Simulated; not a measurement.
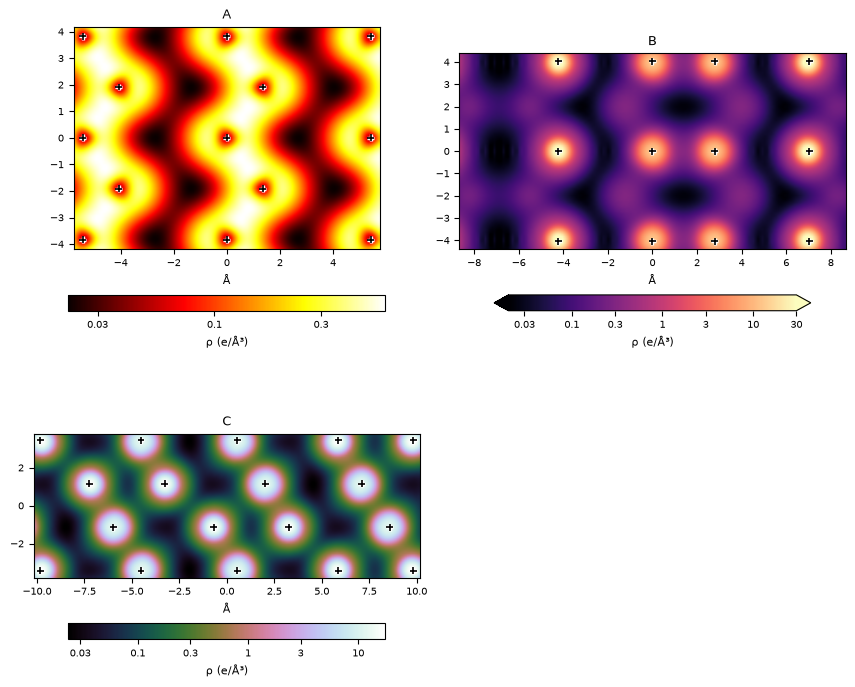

The valence pseudo-density of 3 systems, each on a plane through atoms (crosses mark nuclei in the plane).

Method: DFT PBE+D3(BJ), scalar-relativistic, plane waves, PAW.

System 1: Si, the (011) plane of the conventional cell. Space group Fd-3m.

System 2: TePt, the (110) plane of the conventional cell. Space group R-3m.

```cif
data_structure
_symmetry_space_group_name_H-M 'P 1'
_symmetry_Int_Tables_number 1
_cell_length_a 3.9711
_cell_length_b 3.9711
_cell_length_c 19.6409
_cell_angle_alpha 90.000
_cell_angle_beta 90.000
_cell_angle_gamma 120.000
_cell_volume 268.24
loop_
_atom_site_label
_atom_site_type_symbol
_atom_site_fract_x
_atom_site_fract_y
_atom_site_fract_z
_atom_site_occupancy
Te1 Te 0.33333 0.66667 0.26747 1
Te2 Te 0.00000 0.00000 0.60080 1
Te3 Te 0.66667 0.33333 0.93413 1
Te4 Te 0.33333 0.66667 0.06587 1
Te5 Te 0.00000 0.00000 0.39920 1
Te6 Te 0.66667 0.33333 0.73253 1
Pt1 Pt 0.66667 0.33333 0.20406 1
Pt2 Pt 0.33333 0.66667 0.53739 1
Pt3 Pt 0.00000 0.00000 0.87072 1
Pt4 Pt 0.00000 0.00000 0.12928 1
Pt5 Pt 0.66667 0.33333 0.46261 1
Pt6 Pt 0.33333 0.66667 0.79594 1
```

System 3: InSe, the (11̄0) plane of the conventional cell. Space group P-6m2; a structure from a database of computed crystals, not necessarily the ambient phase.

> Match each panel to its system.

Panel A is system 1, Si: the plane holds Si. Si–Si (2.35 Å): ρ is about 0.57 e/Å³ halfway. Panel B is system 3, InSe: the plane holds In and Se. In–In (2.79 Å): ρ at the midpoint is about 0.34 e/Å³. Panel C is system 2, TePt: the plane holds Te and Pt. Te–Pt (2.61 Å): ρ is about 0.54 e/Å³ halfway.

Run times: 3 timed runs behind this (PBE+D3(BJ) cell relaxation; inputs of 2 to 8 atoms) took 2.2 s to 2.5 min of wall time each, on 2 to 8 threads of various AMD EPYC, Arm Neoverse and Intel Xeon processors. Launch command of the longest: `dft run input.yaml --threads 2 --pin off --max-ram 5120MiB --backend cpu --events-out ev --progress --plain --runs-dir out`. The hosts were shared, so the times are rough. The program was a development build.
